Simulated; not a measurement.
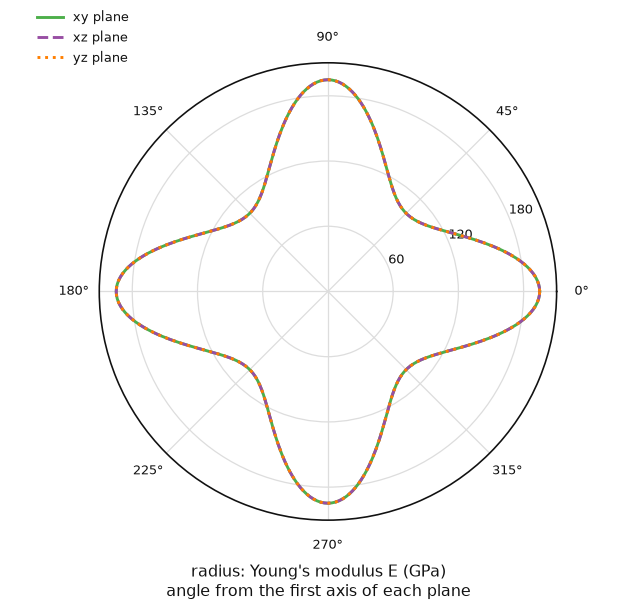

The picture above shows the Young's modulus as a function of direction in the xy, xz and yz planes for InP, space group Fm-3m (No. 225).

Structure:
```
CELL_PARAMETERS angstrom
0.00000 2.69136 2.69136
2.69136 0.00000 2.69136
2.69136 2.69136 0.00000
ATOMIC_POSITIONS crystal
In 0.00000 0.00000 0.00000
P 0.50000 0.50000 0.50000
```

Computed with an electronic-structure code: elastic stress-strain coefficients at zero temperature from small strains of the given cell, Voigt order xx yy zz yz xz xy, Cartesian axes of the cell vectors; plane waves with PAW datasets, Γ-centred k mesh. Level: PBE, no spin polarisation.

- wave cutoff: 420 eV
- k mesh: 14×14×14
- occupations: Fermi–Dirac
- smearing width: 0.15 eV
- ions: relaxed
- strain amplitude: 0.005

This calculation gives: bulk modulus 109.7 GPa, shear modulus 47.0 GPa, least Young's modulus over all directions 87.7 GPa and largest 194.8 GPa.

Now the cell is expanded by 5.2 % in volume, to 20.51 Å³/atom. What happens?

The bulk modulus falls from 109.7 to 87.1 GPa (−21 %), the shear modulus falls from 47.0 to 41.5 GPa (−12 %), the least Young's modulus over all directions falls from 87.7 to 82.4 GPa (−6.0 %) and the largest falls from 194.8 to 155.0 GPa (−20 %). The shift of the bulk modulus amounts to a pressure derivative K′ = −d ln K/d ln V of 4.52.

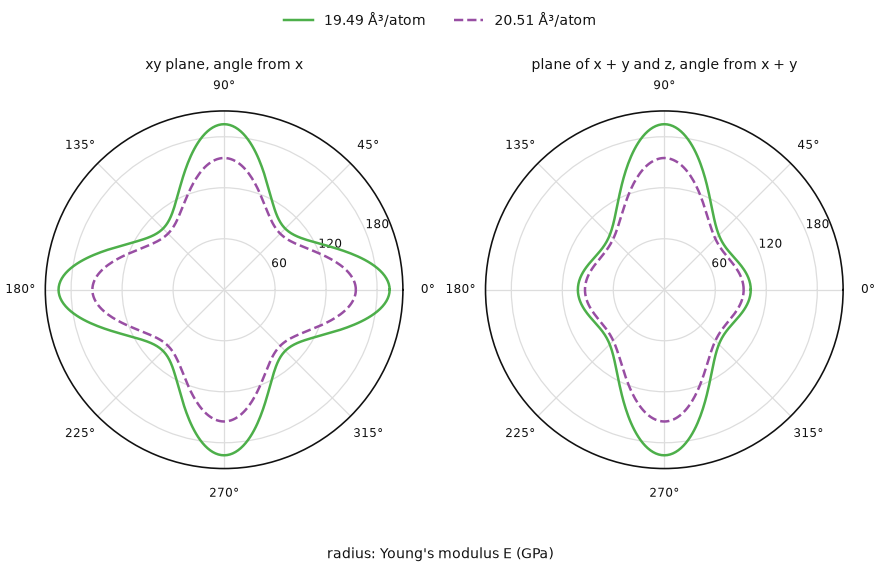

The two results together.

For both, limits of the calculation: metal sensitive to the k mesh.

Cost: of two timed runs behind this (PBE elastic-constant; inputs of 2 atoms), the shorter needed 54 s of wall time and the longer 59 s, on one thread of Intel Xeon Platinum 8488C (Sapphire Rapids). Launch command: `dft run input.yaml --threads 1 --pin off --max-ram 3072MiB --backend cpu --events-out ev --progress --plain --runs-dir out`. The hosts were shared, and the program was a development build.
